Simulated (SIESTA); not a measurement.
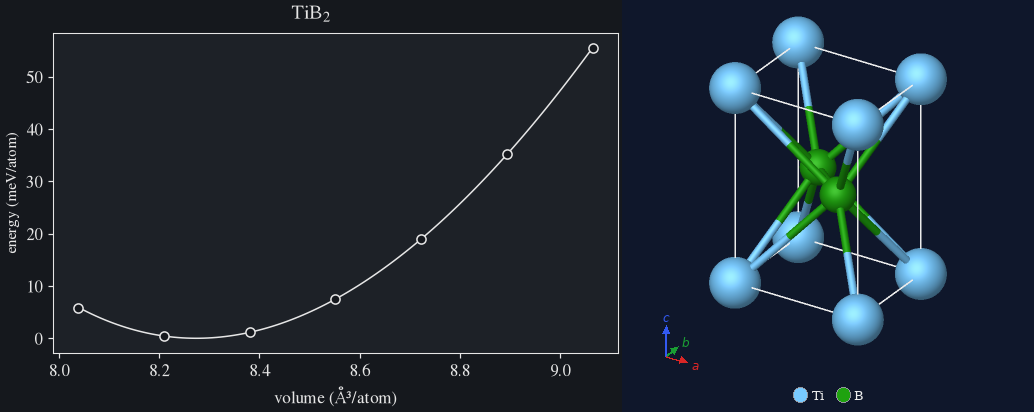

The figure shows the energy against volume for TiB₂, space group P6/mmm (No. 191). The conventional cell is drawn beside the plot.

Starting cell:
```cif
data_structure
_symmetry_space_group_name_H-M 'P 1'
_symmetry_Int_Tables_number 1
_cell_length_a 3.0292
_cell_length_b 3.0292
_cell_length_c 3.2284
_cell_angle_alpha 90.000
_cell_angle_beta 90.000
_cell_angle_gamma 120.000
_cell_volume 25.66
loop_
_atom_site_label
_atom_site_type_symbol
_atom_site_fract_x
_atom_site_fract_y
_atom_site_fract_z
_atom_site_occupancy
Ti1 Ti 0.00000 0.00000 0.00000 1
B1 B 0.66667 0.33333 0.50000 1
B2 B 0.33333 0.66667 0.50000 1
```

Calculation (SIESTA 5.4.2): DFT in numerical atomic orbitals with pseudopotentials, no spin polarisation; energies at scaled volumes of the given cell, shape and fractions fixed, counted from the fit's minimum, third-order Birch-Murnaghan fit. Level: LDA.

- k mesh: 10×10×8
- occupations: Fermi–Dirac
- smearing width: 0.05 eV
- potentials: PseudoDojo 0.4 standard, converted to PSML, two zetas on semicore shells
- program settings: basis DZP, mesh cutoff 800 Ry

This calculation gives: equilibrium volume 8.27 Å³/atom and bulk modulus 271 GPa.

Now the level changes from LDA to PBEsol. Predict the effect.

The equilibrium volume rises from 8.27 to 8.48 Å³/atom (+2.5 %) and the bulk modulus falls from 271 to 258 GPa (−4.8 %).

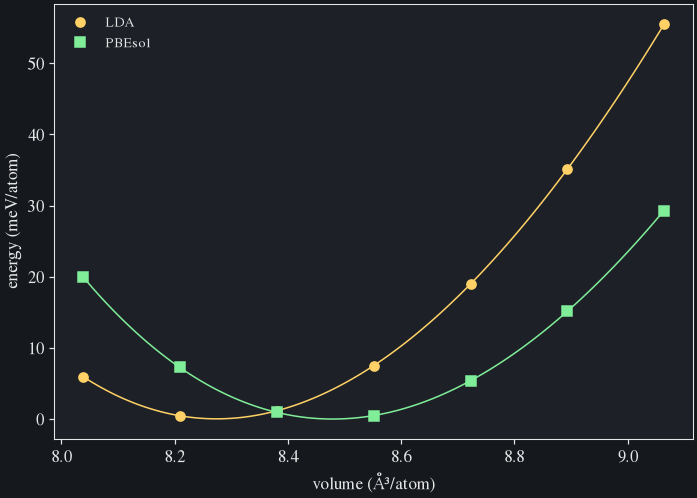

The two results together.

For both, limits of the calculation: mulliken charges mean little with such far-reaching orbitals; the atomic fractions, and in a volume scan the shape, are frozen while scaling, which makes layered, chain and framework solids too stiff.

V0 and the bulk modulus come from third-order Birch–Murnaghan fits.

Wall-clock times with 3 atoms in the input, where recorded: LDA single point (6 runs), 1.8 to 2.5 min each; PBEsol single point (7 runs), 2.3 to 2.9 min each; LDA equation of state, 15 min; PBEsol equation of state, 18 min. They ran on one thread of Arm Neoverse V2 or Intel Xeon 6975P-C (Granite Rapids). This isn't a like-for-like benchmark. The hosts were shared with other jobs, which can slow a run.
